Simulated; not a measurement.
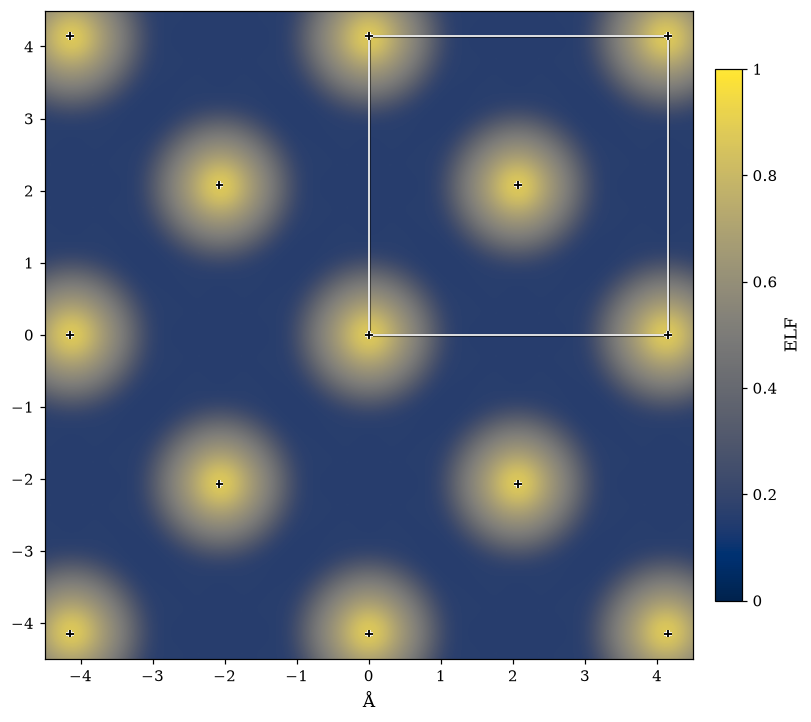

The electron localisation function on a plane through atoms (crosses mark nuclei in the plane).

All numbers below come from an electronic-structure code, DFT PBE, scalar-relativistic, plane waves, PAW.

Candidates:
A. C, a = 2.47 Å, b = 2.47 Å, c = 28.99 Å, α = 90.00°, β = 90.00°, γ = 120.00°. Space group P6₃/mmc; a cell that goes back to a database of computed crystals (as listed there, or changed since), not necessarily the ambient phase.
B. Ag, a = 4.15 Å, b = 4.15 Å, c = 4.15 Å, α = 90.00°, β = 90.00°, γ = 90.00°. Space group Fm-3m; a cell that goes back to a database of computed crystals (as listed there, or changed since), not necessarily the ambient phase; computed without spin polarisation.

Which candidate gave the map?

Candidate B: Ag on the (100) plane of the conventional cell, which holds Ag. Ag–Ag (2.93 Å): the ELF is about 0.15 at the midpoint (no shared electron pair shows on this line).

Of two timed runs behind this (PBE cell relaxation), the shorter took 4.8 s of wall time and the longer 8.3 min, on 4 threads of Intel Xeon Platinum 8259CL (Skylake/Cascade Lake) or Intel Xeon at 2.5 GHz (Skylake/Cascade Lake). The hosts were shared with other jobs. The program was a development build.
